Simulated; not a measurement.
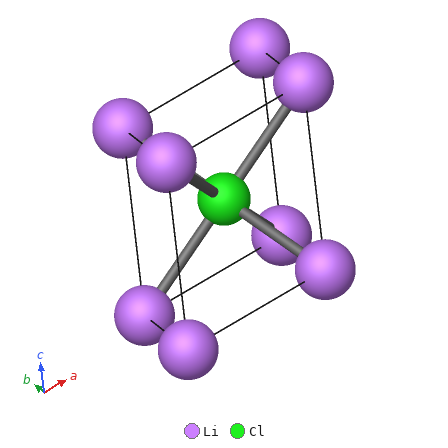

System: LiCl, space group Fm-3m (No. 225). The picture shows the cell.

The given structure:
```yaml
crystal:
  lattice:
    - [0.00000, 2.56476, 2.56476]
    - [2.56476, 0.00000, 2.56476]
    - [2.56476, 2.56476, 0.00000]
  atoms:
    - { symbol: Li, position: [0.00000, 0.00000, 0.00000] }
    - { symbol: Cl, position: [0.50000, 0.50000, 0.50000] }
```

Method: homogeneous strain of a crystal along one Voigt pattern with engineering shear, fractional coordinates fixed, by plane-wave density functional theory with PAW datasets, free energies less that of the undisturbed cell; scalar-relativistic. Level: PBE, no spin polarisation.

- wave cutoff: 420 eV
- k mesh: 8×8×8
- occupations: Gaussian
- smearing width: 0.05 eV
- k shift: (0, 0, 0) (mesh steps)
- start: as given
- strain pattern: (1, 1, 0, 0, 0, 0) (xx yy zz yz xz xy with engineering shear)

What does the calculation give for the energy change and tensile stress summed over the strain pattern against strain? The strain takes the values −0.040, −0.030, −0.020, −0.010, 0.000, 0.010, 0.020, 0.030, 0.035, 0.040.

The energy change is 18.62 meV/atom at strain −0.040 and 7.85 meV/atom at 0.040; the lowest computed point is at strain 0.010 (−0.05 meV/atom), in a single well. The tensile stress summed over the strain pattern rises from −9.0 GPa at strain −0.040 to 4.0 GPa at 0.040, and changes sign near 0.005. The slope of tensile stress is 156 GPa. The tensile stress at start is −0.796 GPa.

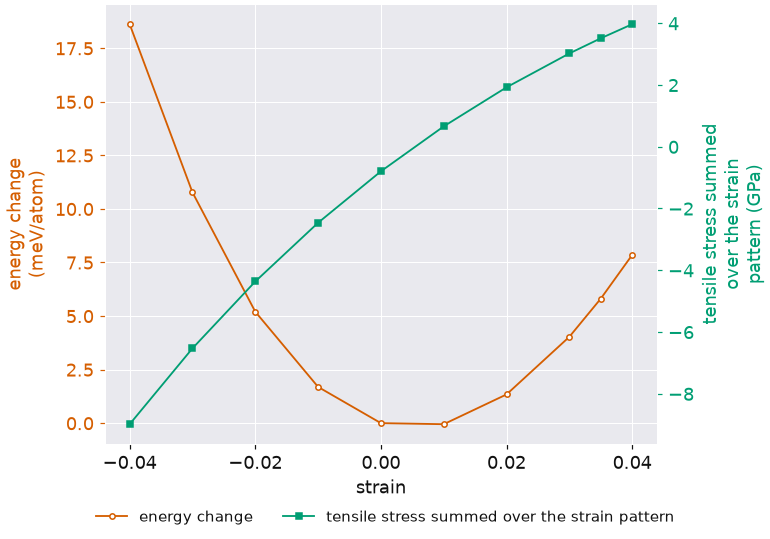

Caveats: reference crystal is not relaxed.

Timing: 10 of the runs behind this (PBE single point; inputs of 2 atoms) took 0.87 to 1 s of wall time each (median 0.94 s), on one thread of Arm Neoverse V2. Launch command: `dft run input.yaml --threads 1 --pin off --max-ram 2560MiB --backend cpu --events-out ev --progress --plain --runs-dir out`. The hosts were shared, so the times are rough. The program was a development build.
